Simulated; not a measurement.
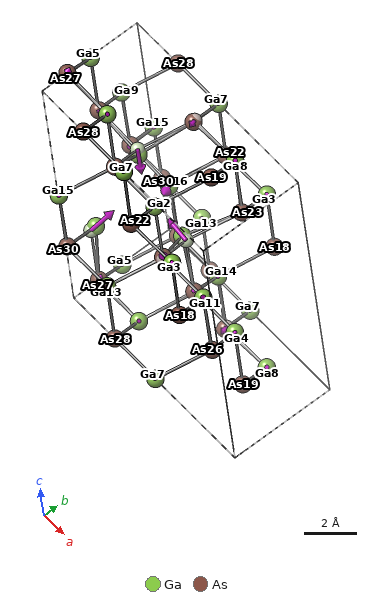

This is a relaxation of a defect cell of composition Ga$_{16}$As$_{15}$. The starting structure is drawn faded, the final one solid; purple arrows show the displacements, magnified 5 times.

A ball-and-stick model of the cell of the calculation (origin shifted), seen slightly off an axis.

Computed with DFT PBEsol, scalar-relativistic, plane waves, PAW.

Input
```yaml
crystal:
  lattice:
    - [5.6578590329, 5.6578590329, -5.6578590329]
    - [-5.6578590329, -5.6578590329, -5.6578590329]
    - [-5.6578590329, 5.6578590329, 5.6578590329]
  atoms:
    - { symbol: Ga, position: [0.2449011501, 0.4961917587, 0.2459603907], spin: 0.25 }
    - { symbol: Ga, position: [0.5, 0.25, 0.25] }
    - { symbol: Ga, position: [0.75, 0.0, 0.25] }
    - { symbol: Ga, position: [0.75, 0.5, 0.75] }
    - { symbol: Ga, position: [0.0, 0.5, 0.5] }
    - { symbol: Ga, position: [0.25, 0.25, 0.5] }
    - { symbol: Ga, position: [0.5, 0.0, 0.5] }
    - { symbol: Ga, position: [0.75, 0.75, 0.5] }
    - { symbol: Ga, position: [1.0, 0.75, 0.25] }
    - { symbol: Ga, position: [0.4936944919, 0.5014079613, -0.0025287816], spin: 0.25 }
    - { symbol: Ga, position: [0.75, 0.25, 0.0] }
    - { symbol: Ga, position: [0.0035074231, 0.2505400153, 0.7495851143], spin: 0.25 }
    - { symbol: Ga, position: [0.25, 1.0, 0.75] }
    - { symbol: Ga, position: [0.5, 0.75, 0.75] }
    - { symbol: Ga, position: [0.0, 0.0, 0.0] }
    - { symbol: Ga, position: [0.2511019901, 0.7526963321, 0.0012155594], spin: 0.25 }
    - { symbol: As, position: [0.5, 0.25, 0.0] }
    - { symbol: As, position: [0.75, 0.0, 0.0] }
    - { symbol: As, position: [0.75, 0.5, 0.5] }
    - { symbol: As, position: [0.0, 0.5, 0.25] }
    - { symbol: As, position: [0.25, 0.25, 0.25] }
    - { symbol: As, position: [0.5, 0.0, 0.25] }
    - { symbol: As, position: [0.75, 0.75, 0.25] }
    - { symbol: As, position: [0.0, 0.75, 0.0] }
    - { symbol: As, position: [0.5, 0.5, 0.75] }
    - { symbol: As, position: [0.75, 0.25, 0.75] }
    - { symbol: As, position: [0.0, 0.25, 0.5] }
    - { symbol: As, position: [0.25, 0.0, 0.5] }
    - { symbol: As, position: [0.5, 0.75, 0.5] }
    - { symbol: As, position: [0.0, 0.0, 0.75] }
    - { symbol: As, position: [0.25, 0.75, 0.75] }
  host:
    lattice:
      - [0.0, 2.8289295164, 2.8289295164]
      - [2.8289295164, 0.0, 2.8289295164]
      - [2.8289295164, 2.8289295164, 0.0]
    atoms:
      - { symbol: Ga, position: [0.0, 0.0, 0.0] }
      - { symbol: As, position: [0.25, 0.25, 0.25] }
basis:
  ecutwfc: 420
  xc_grid: 2
kpoints:
  mp_grid: { grid: [2, 2, 2], shift: [0.5, 0.5, 0.5] }
hamiltonian:
  xc: pbesol
scf:
  occupations: { method: gaussian, width: 0.02 }
  lower_state_search: "off"
output:
  forces: true
  stress: false
  eigenvalues: true
  populations: true
  charged_corrections:
    defect_position: [0.25, 0.5, 0.0]
    epsilon: [[16.1865, 0.0, 0.0], [0.0, 16.1865, 0.0], [0.0, 0.0, 16.1865]]
  write_density: true
  write_potential: true
  elf: true
  volumetric_format: npy
magnetization:
  spin_polarized: true
relax:
  adjacent_minimum: "off"
  f_tol: 0.03
  max_steps: 40
```

Run as
```bash
dft run input.yaml --threads 8 --pin off --max-ram 16384MiB --backend cpu --events-out ev --progress --plain --runs-dir out
```

Question: Which element moves most?

Answer: Gallium: up to 0.25 Å, against 0.09 Å for arsenic.

Question: What did the optimiser do to the structure, and how much energy did it gain?

Answer: After 5 accepted moves (6 points after the start) the energy has fallen by 0.253 eV per cell of the calculation. Largest force component: 0.52 eV/Å at the start, 0.0048 eV/Å at the end. The line search rejected the trial step at point 5 of the run, counted from 0. The forces were under the threshold at step 3 (counted from 0), but the run went on from there. Ga10 moves most: 0.25 Å along −a. By element the largest moves are Ga 0.25 Å, As 0.09 Å. The lattice vectors keep their values. Near-neighbour distances that change, for instance: Ga12–As27 2.433 → 2.507 Å, Ga1–As20 2.426 → 2.492 Å, Ga10–As25 2.442 → 2.504 Å, Ga16–As24 2.448 → 2.500 Å. Among the angles between lasting bonds that change: As27–Ga12–As30 110.2° → 104.0°, As17–Ga10–As25 108.3° → 102.5°, As23–Ga10–As25 108.9° → 103.5°. Cost: 5.5 min on 8 threads of Arm Neoverse V2 (shared host), peak memory 6.4 GiB.
